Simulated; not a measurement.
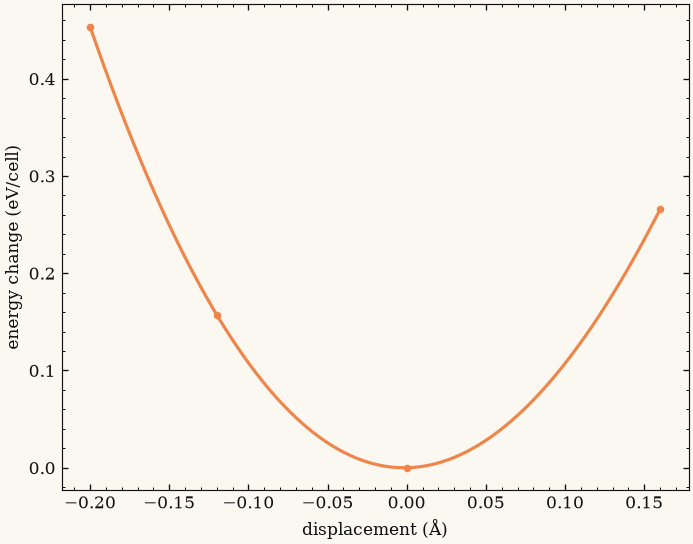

Calculation: one atom of a crystal moved along a line, all else fixed, by plane-wave density functional theory with PAW datasets, free energies less that of the undisturbed cell; scalar-relativistic. Level: r2SCAN, no spin polarisation.

wave cutoff 500 eV; k mesh 10×10×10; occupations Gaussian; smearing width 0.05 eV; k shift (0, 0, 0) (mesh steps); start relaxed; moved atom 3; direction (−0.7799, 0, 0.6259) (Cartesian unit vector).

The given structure:
```
CELL_PARAMETERS angstrom
-1.99954 1.99954 5.10209
1.99954 -1.99954 5.10209
1.99954 1.99954 -5.10209
ATOMIC_POSITIONS crystal
Sn 0.75000 0.25000 0.50000
Sn 0.00000 0.00000 0.00000
O 0.79637 0.79637 0.00000
O 0.95363 0.45363 0.50000
O 0.20363 0.20363 0.00000
O 0.54637 0.04637 0.50000
```

Figure. Energy change against displacement for SnO₂, space group I4_1/amd (No. 141).

The energy rises on both sides of the starting structure, which is therefore the lowest of these points. The energy change is 0.4537 eV/cell at displacement −0.20 Å and 0.2656 eV/cell at 0.16 Å; the lowest computed point is at displacement 0.00 Å (0.0000 eV/cell), and no other minimum shows.

Run times: 4 of the runs behind this (r2SCAN single point; inputs of 6 atoms) took 15 s to 2.4 min of wall time each, on 1 to 2 threads of Arm Neoverse V2 or Intel Xeon at 2.7 GHz. The hosts were shared with other jobs. The program was a development build.
